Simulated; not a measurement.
**Si$_{8}$O$_{17}$ (cell with a defect): density, localisation and related maps**

Input file:

```
crystal:
  lattice:
    - [-5.0262973161, 5.0262973161, 0.0]
    - [-5.0262973161, -5.0262973161, 0.0]
    - [0.0, 0.0, 7.3717411703]
  atoms:
    - { symbol: Si, position: [0.0, 0.5, 0.5] }
    - { symbol: Si, position: [0.5, 0.5, 0.0] }
    - { symbol: Si, position: [0.5, 1.0, 0.5] }
    - { symbol: Si, position: [0.0, 1.0, 0.0] }
    - { symbol: Si, position: [0.75, 0.25, 0.25] }
    - { symbol: Si, position: [0.25, 0.25, 0.75] }
    - { symbol: Si, position: [0.25, 0.75, 0.25] }
    - { symbol: Si, position: [0.75, 0.75, 0.75] }
    - { symbol: O, position: [0.5787606923, 0.3287606923, 0.125] }
    - { symbol: O, position: [0.0787606923, 0.3287606923, 0.625] }
    - { symbol: O, position: [0.084394995, 0.8367349632, 0.1350214139] }
    - { symbol: O, position: [0.5697833381, 0.8226950374, 0.6241182158] }
    - { symbol: O, position: [0.6714615327, 0.0638997439, 0.3598281093] }
    - { symbol: O, position: [0.1712393077, 0.0787606923, 0.875] }
    - { symbol: O, position: [0.1712393077, 0.5787606923, 0.375] }
    - { symbol: O, position: [0.667549092, 0.5806126448, 0.8676572372] }
    - { symbol: O, position: [0.8336972168, 0.4206622738, 0.3625198424] }
    - { symbol: O, position: [0.3287606923, 0.4212393077, 0.875] }
    - { symbol: O, position: [0.3287606923, 0.9212393077, 0.375] }
    - { symbol: O, position: [0.8255889702, 0.9316072185, 0.8705584415] }
    - { symbol: O, position: [0.9212393077, 0.1712393077, 0.125] }
    - { symbol: O, position: [0.4212393077, 0.1712393077, 0.625] }
    - { symbol: O, position: [0.430361665, 0.6736544042, 0.1247834091] }
    - { symbol: O, position: [0.92683033, 0.6609352039, 0.6161496763] }
    - { symbol: O, position: [0.7511879447, 0.7580298545, 0.2466295197] }
  host:
    lattice:
      - [-2.513148658, 2.513148658, 3.6858705851]
      - [2.513148658, -2.513148658, 3.6858705851]
      - [2.513148658, 2.513148658, -3.6858705851]
    atoms:
      - { symbol: Si, position: [0.0, 0.0, 0.0] }
      - { symbol: Si, position: [0.75, 0.25, 0.5] }
      - { symbol: O, position: [0.375, 0.2174786153, 0.3424786153] }
      - { symbol: O, position: [0.9674786153, 0.625, 0.8424786153] }
      - { symbol: O, position: [0.7825213847, 0.125, 0.1575213847] }
      - { symbol: O, position: [0.875, 0.0325213847, 0.6575213847] }
basis:
  ecutwfc: 420
  xc_grid: 2
kpoints:
  mp_grid: { grid: [2, 2, 2], shift: [0.5, 0.5, 0.5] }
hamiltonian:
  xc: pbe
scf:
  occupations: { method: gaussian, width: 0.01 }
output:
  forces: true
  stress: false
  eigenvalues: true
  charged_corrections:
    defect_position: [0.75, 0.75, 0.25]
    epsilon: [[3.8795, 0.0, 0.0], [0.0, 3.8795, 0.0], [0.0, 0.0, 4.0911]]
  write_density: true
  write_potential: true
  elf: true
  volumetric_format: npy
relax:
  adjacent_minimum: "off"
  f_tol: 0.025
  max_steps: 45
```

Run with:

```sh
dft run input.yaml --threads 4 --pin off --max-ram 10240MiB --backend cpu --events-out ev --progress --plain --runs-dir out
```

The fields are those of the run's last geometry, not of the input's.

Method: DFT PBE, scalar-relativistic, plane waves, PAW.

Core electrons are frozen (PAW), and the valence fields are smoothed inside the atomic spheres.

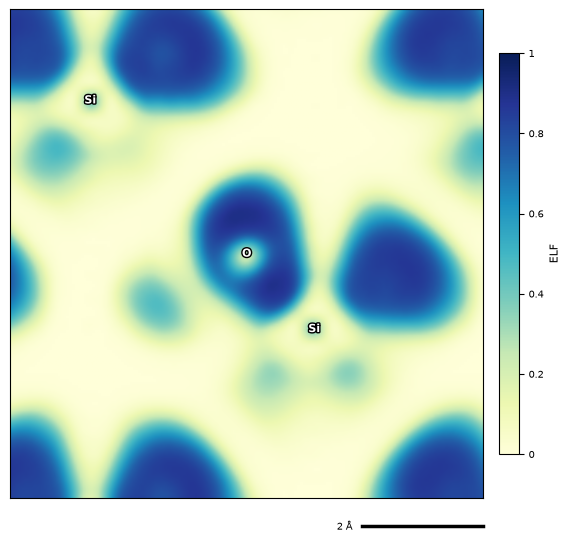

Figure 1. Electron localisation function on the (100) plane of the calculation cell.

Interpret the plot.

Answer.
- Atoms in the plane: Si and O.
- Atoms just off the plane (O, 0.5 Å away) can leave unmarked features too.
- Si–O (1.67 Å): the ELF peaks at about 0.90 between the atoms, as expected for a shared but strongly polarised pair.
- The ELF also peaks beside O, away from the bonds: lone-pair regions.

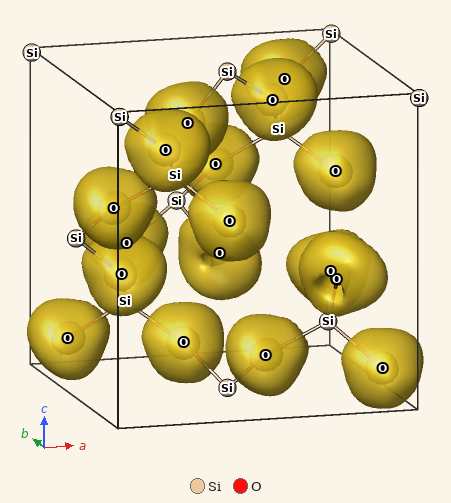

Figure 2. Isosurface of the ELF at 0.7 (yellow), seen slightly off an axis. Core shells and regions of very low density are left out. Sticks mark near contacts.

What do the ELF domains correspond to?

Answer. The surface consists of 17 regions on O in which the atom's valence shell and bonds are merged, counted in one cell of 25 atoms. Any copies at cell faces, edges or corners count once. Along the contacts the grid gives the following. O–O (1.50 Å): the ELF peaks at about 0.70 between the atoms. Si–O (1.61 Å): the ELF peaks at about 0.85 between the atoms, as expected for a polar covalent bond.

Does the calculation make it a metal, or give it a gap?

Answer. It is gapped, with a Kohn–Sham gap of 4.4 eV at the computed k-points, an upper bound to the gap of this method.

The PBE relaxation behind this (25 atoms in its input) needed 2.9 min of wall time on 4 threads of Arm Neoverse V1, with a peak memory of 0.89 GiB. The machine was shared with other jobs. The program was a development build.
